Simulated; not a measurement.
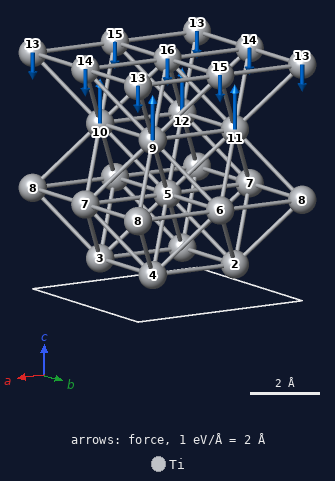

Starting geometry of a slab of composition Ti (cut from the Fm-3m phase) with the computed forces as blue arrows. The picture is a ball-and-stick view of the cell of the calculation, outlined in the plane, without the vacuum, seen from a free direction.

Case: clean slab, lower planes held. The slab is the (1 0 0) face of Ti. 8 atoms are held fixed.

Level of theory: DFT PBE+D3(BJ), scalar-relativistic, plane waves, PAW. Settings: plane-wave cutoff 420 eV; k-point mesh 4 × 4 × 1; occupations gaussian; smearing width 0.1 eV; no spin polarisation; dipole correction; atoms relaxed in a fixed cell; force threshold 0.03 eV/Å; at most 70 steps.

### What follows when this structure is relaxed?

It isn't relaxed: the largest force vector, on Ti atoms, is 0.67 eV/Å. The atoms end up moving mostly along the starting forces (cosine between the two patterns 0.88). The largest moves, 0.10 Å, are those of Ti atoms. The lattice vectors keep their values. Some distances before and after: Ti–Ti 2.855 → 2.779 Å, Ti–Ti 2.855 → 2.930 Å. After 3 geometry steps the energy has fallen by 0.142 eV per cell of the calculation. Largest force component left free by the constraints: 0.67 eV/Å at the start, 0.0072 eV/Å at the end. Cost: 64 s on 4 threads of Arm Neoverse V1, on a shared host, peak memory 1.7 GiB.
